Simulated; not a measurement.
System: ZnSe$_{2}$.

The calculation's input:

```
crystal:
  lattice:
    - [6.2665622128, 0.0, 0.0]
    - [0.0, 6.2665622128, 0.0]
    - [0.0, 0.0, 6.2665622128]
  atoms:
    - { symbol: Zn, position: [0.5, 0.5, 0.0] }
    - { symbol: Zn, position: [0.5, 0.0, 0.5] }
    - { symbol: Zn, position: [0.0, 0.5, 0.5] }
    - { symbol: Zn, position: [0.0, 0.0, 0.0] }
    - { symbol: Se, position: [0.1083085855, 0.8916914145, 0.3916914145] }
    - { symbol: Se, position: [0.8916914145, 0.3916914145, 0.1083085855] }
    - { symbol: Se, position: [0.3916914145, 0.1083085855, 0.8916914145] }
    - { symbol: Se, position: [0.6083085855, 0.6083085855, 0.6083085855] }
    - { symbol: Se, position: [0.8916914145, 0.1083085855, 0.6083085855] }
    - { symbol: Se, position: [0.1083085855, 0.6083085855, 0.8916914145] }
    - { symbol: Se, position: [0.6083085855, 0.8916914145, 0.1083085855] }
    - { symbol: Se, position: [0.3916914145, 0.3916914145, 0.3916914145] }
basis:
  ecutwfc: 500
kpoints:
  mp_grid: { grid: [4, 4, 4] }
hamiltonian:
  xc: r2scan
scf:
  occupations: { method: gaussian, width: 0.02 }
output:
  forces: true
  stress: true
  eigenvalues: true
  write_density: true
  write_potential: true
  elf: true
  volumetric_format: npy
relax:
  adjacent_minimum: "off"
  f_tol: 0.008
  max_steps: 50
  cell: { stress_tol: 0.08, p_target: 2.0 }
```

Launched as:

```sh
dft run input.yaml --threads 2 --pin off --max-ram 5120MiB --backend cpu --events-out ev --progress --plain --runs-dir out
```

Below, planes, directions and counts refer to the conventional cell (a = 6.25 Å, b = 6.25 Å, c = 6.25 Å, α = 90.00°, β = 90.00°, γ = 90.00°).

The fields are those of the run's last geometry, not of the input's.

Space group Pa-3; a cell that goes back to a database of computed crystals (as listed there, or changed since), not necessarily the ambient phase.

Method: DFT r2SCAN, scalar-relativistic, plane waves, PAW.

**Predict the valence pseudo-density and electron localisation function between the atoms.**

Zn–Se (2.63 Å): ρ is about 0.35 e/Å³ halfway, with its minimum of 0.31 e/Å³ about 1.1 Å from Zn; the ELF is about 0.60 at the midpoint.

**Does the calculation give a band gap?**

It is gapped, with a Kohn–Sham gap of 1.2 eV on the k-point mesh, an upper bound to the gap of this method.

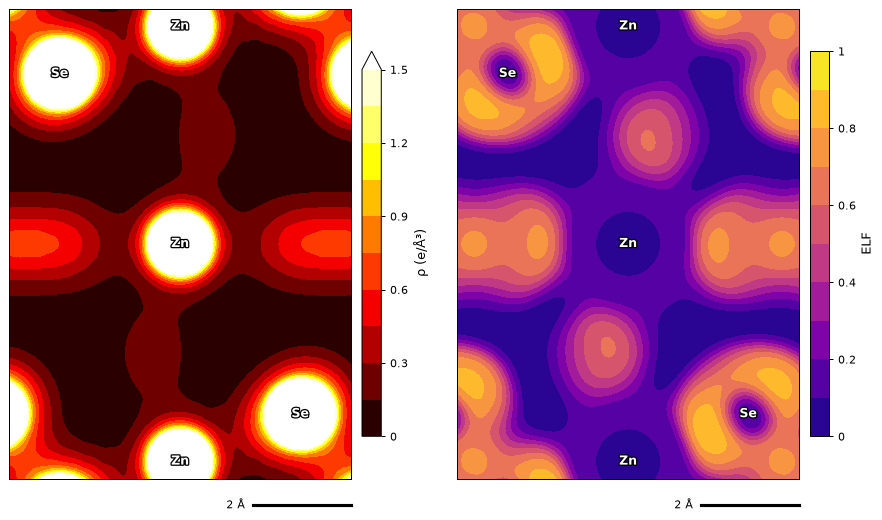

Computed valence pseudo-density and electron localisation function on the (110) plane of the conventional cell, in this order. 

The density is the valence pseudo-density of a PAW calculation; it isn't the true density close to the nuclei.

Time and hardware: the run behind this (12 atoms in its input) took 80 s of wall time on 2 threads of Intel Xeon Platinum 8488C (Sapphire Rapids), with a peak memory of 1.2 GiB. The host was shared, and the program was a development build.
